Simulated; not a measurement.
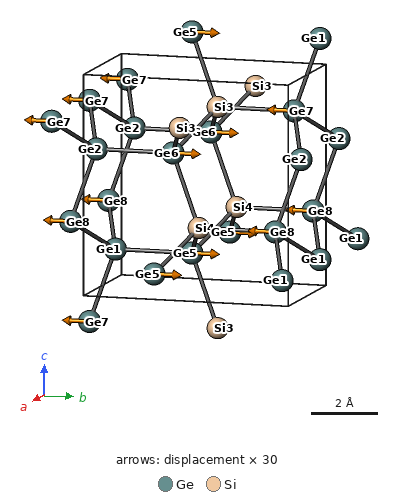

This is a relaxation of crystalline SiGe3 (set up in P3m1). The starting structure is drawn; orange arrows show the displacements, magnified 30 times.

Style: ball-and-stick. Shown: the cell of the calculation, slightly off an axis.

Case: 2 of 8 Ge sites taken by Si, cell and atoms relaxed.

These are results of DFT PBEsol, scalar-relativistic, plane waves, PAW, not measurements. Set-up: plane-wave cutoff 420 eV; k-point mesh 10 × 6 × 6; occupations gaussian; smearing width 0.1 eV; no spin polarisation; cell and atoms relaxed; force threshold 0.015 eV/Å; at most 60 steps.

Question: Atoms of which element are displaced furthest, and by how much?

Answer: Germanium: up to 0.030 Å, against 0.004 Å for silicon.

Question: What did the optimiser do to the structure, and how much energy did it gain?

Answer: The largest moves relative to the cell, 0.030 Å, are those of Ge5, Ge6, Ge7 and Ge8. Ge6 goes along +b. Largest moves by element: Ge 0.030 Å, Si 0.004 Å. The drawn cell changes as follows: a 3.954 → 3.948 Å (−0.1 %), b 6.529 → 6.518 Å (−0.2 %), c 6.848 → 6.837 Å (−0.2 %); the volume changes by −0.5 %. Some distances before and after: Si3–Ge7 2.443 → 2.412 Å, Ge1–Ge5 2.443 → 2.465 Å, Si3–Ge5 2.426 → 2.411 Å, Ge1–Ge7 2.426 → 2.434 Å. The space group stays P3m1 (No. 156). Over 2 accepted moves (3 points after the start) the energy falls by 25.5 meV per cell of the calculation. The largest force component goes from 0.41 to 0.0024 eV/Å. Pressure: −0.34 GPa at the start and −0.03 GPa at the end. The SCF was repeated once at an unchanged geometry on a basis and grid sized afresh for the cell, which shifted the energy by 0.1 meV per cell of the calculation at most.

Cost: the PBEsol cell relaxation behind this (8 atoms in its input) took 3.7 min of wall time on one thread of Intel Xeon 6975P-C (Granite Rapids), with a peak memory of 1 GiB. The command was `dft run input.yaml --threads 1 --pin off --max-ram 2560MiB --backend cpu --events-out ev --progress --plain --runs-dir out`. The host was shared, and the program was a development build.
